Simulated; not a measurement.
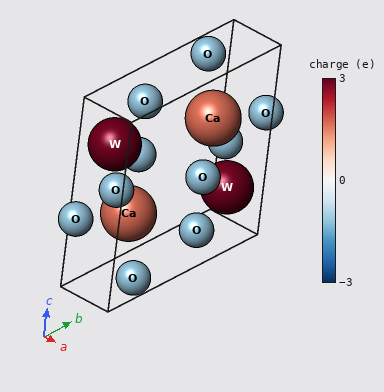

Shown here is a spheres-only view of the crystal, taken slightly off an axis. The lines enclose the simulation cell; boundary atoms appear with their images. The atoms of this CaWO4 cell are coloured by their Bader charge.

The numbers come from DFT, PAW plane waves, PBE, using a plane-wave cutoff of 420 eV, k-point mesh 6×6×6, Fermi-Dirac smearing of 0.1 eV, no spin polarisation.

Give the charges by element.

Most positive: W; most negative: O. Charges: about Ca +1.6 e; W +2.9 e; O -1.1 e.

Note that this is a structure as deposited in the Crystallography Open Database, scaled to 101.9 % of the listed volume, and that it hasn't been relaxed. It was run through an electronic-structure code as a DFT input.

Run time: the run behind this (12 atoms in its input) needed 1.8 min of wall time on one thread (processor not recorded). The program was a development build.
